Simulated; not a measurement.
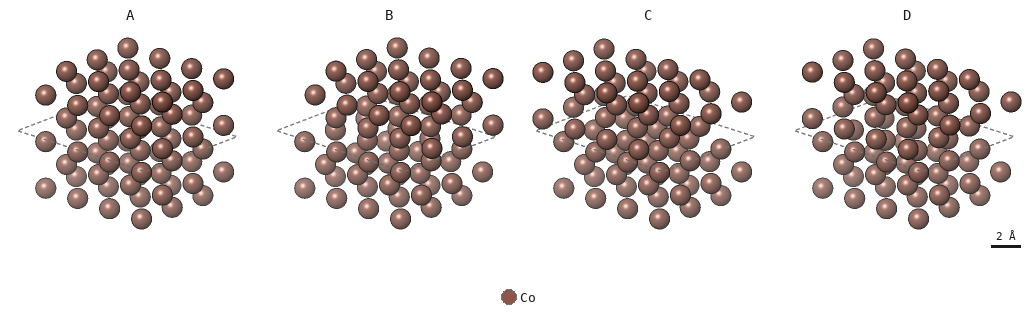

A scan of solid Co (P6_3/mmc) along one coordinate. Style: spheres-only. Shown: the layers on both sides of the dashed plane, obliquely from above.

These are results of DFT PBE, scalar-relativistic, plane waves, PAW, not measurements. Set-up: plane-wave cutoff 420 eV; k-point mesh 27 × 27 × 5; occupations gaussian; smearing width 0.15 eV; collinear spin. Energies (free energies at the smearing named) are counted from the relaxed crystal.

What is being scanned?

The crystal above a cut along the (0 0 1) plane of the conventional cell (between a plane of Co below and one of Co above, 2.02 Å apart) is slid rigidly by fractions of an in-plane lattice vector 4.32 Å long (a generalised stacking fault). In the frames the slip is 0.00 (A), 0.167 (B), 0.333 (C), 0.50 (D). One cut stands in each cell, which starts 12.1 Å high; nothing is relaxed, and the dashed outline marks the cut. Their energies are 0 mJ/m², 386 mJ/m², 85 mJ/m², 1174 mJ/m².

Time and hardware: 4 of the runs behind this (PBE single point; inputs of 6 atoms) took 23 s to 2.3 min of wall time each, on 2 threads of AMD EPYC 9R45 (Zen 5). The hosts were shared, so the times are rough. The program was a development build.
